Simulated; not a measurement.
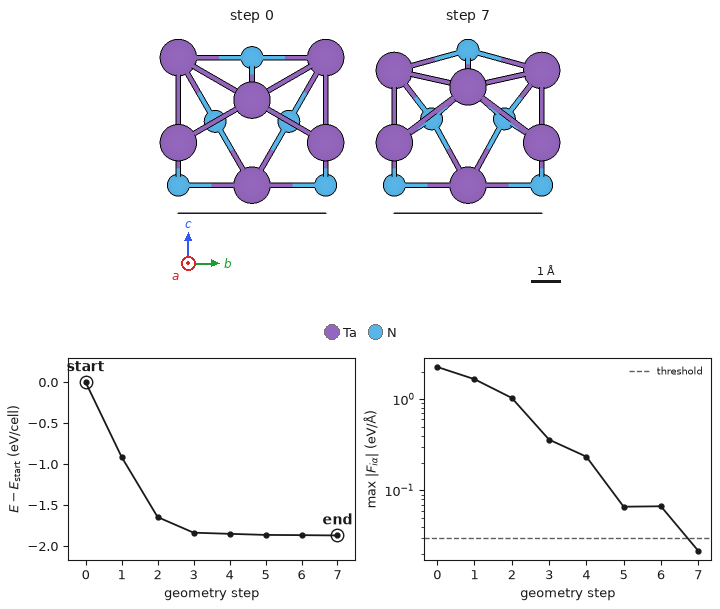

First and last geometry of a constrained relaxation of a slab of composition TaN (cut from the P6/mmm phase), with the history of the run. A ball-and-stick model of the cell of the calculation, outlined in the plane, without the vacuum (origin shifted), seen along the a axis.

Case: clean slab, lower half held. The slab is the (1 0 0) face of TaN. 6 atoms are held fixed.

These are results of DFT PBE+D3(BJ), scalar-relativistic, plane waves, PAW, not measurements. Set-up: plane-wave cutoff 420 eV; k-point mesh 5 × 6 × 1; occupations gaussian; smearing width 0.1 eV; no spin polarisation; dipole correction; atoms relaxed in a fixed cell; force threshold 0.03 eV/Å; at most 70 steps.

Q: Did the run converge, and what did it change?

A: It converged. The energy falls by 1.868 eV per cell of the calculation in 7 geometry steps. Largest force component left free by the constraints: 2.3 eV/Å at the start, 0.022 eV/Å at the end. The largest moves, 0.47 Å, are those of Ta atoms. By element the largest moves are Ta 0.47 Å, N 0.26 Å. The cell doesn't change. Some distances before and after: N–Ta 2.608 → 2.164 Å, Ta–Ta 3.344 → 3.772 Å, Ta–Ta 3.344 → 2.942 Å, Ta–Ta 3.344 → 3.043 Å. Bond angles that change, for instance: Ta–N–Ta 180.0° → 149.3°, Ta–N–Ta 90.0° → 79.8°, Ta–N–Ta 90.0° → 99.5°. Cost: 9.7 min on 2 threads of Intel(R) Xeon(R) Processor @ 2.50GHz (Skylake/Cascade Lake), with other jobs on the host, peak memory 1.3 GiB.
